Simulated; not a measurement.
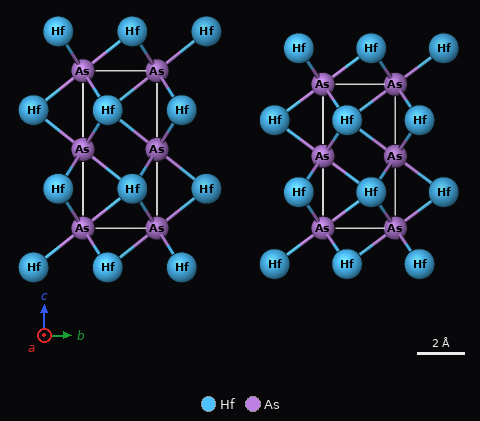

Two geometries of solid HfAs (a generated structure, set up in P6_3/mmc) (coarse preliminary run), drawn at one scale. One is the start of a relaxation, the other its converged end. Style: ball-and-stick. Shown: the cell of the calculation, along the a axis.

Level of theory: DFT PBEsol, scalar-relativistic, plane waves, PAW. (plane-wave cutoff 420 eV; k-point mesh 6 × 6 × 4; occupations gaussian; smearing width 0.1 eV; no spin polarisation; cell and atoms relaxed; force threshold 0.05 eV/Å; at most 60 steps)

Which of the two is the end point?

Answer. The left one is the relaxed one. Case: N → As, Zr → Hf on all its sites, cell and atoms relaxed. After 3 accepted moves (4 points after the start) the energy has fallen by 0.763 eV per cell of the calculation. All forces vanish by symmetry, so only the cell relaxes. The pressure goes from 24.31 to 0.05 GPa. The SCF was repeated once at an unchanged geometry on a basis and grid sized afresh for the cell, which shifted the energy by 4.8 meV per cell of the calculation at most. The atoms keep their places relative to the cell (all moves are under 0.005 Å). Cell: a = b 3.567 → 3.648 Å (+2.3 %), c 6.135 → 6.709 Å (+9.4 %). Volume +14.4 %. Near-neighbour distances that change, for instance: As–Hf 2.568 → 2.693 Å. Bond angles that change, for instance: As–Hf–As 73.3° → 77.1°, Hf–As–Hf 92.0° → 94.7°, As–Hf–As 88.0° → 85.3°. The space group stays P6_3/mmc (No. 194).

Timing: the PBEsol cell relaxation behind this (4 atoms in its input) took 31 s of wall time on one thread of AMD EPYC 7R43 (Zen 3), with a peak memory of 0.45 GiB. Command: `dft run input.yaml --threads 1 --pin off --max-ram 2560MiB --backend cpu --events-out ev --progress --plain --runs-dir out`. The host was shared, so the time is rough. The program was a development build.
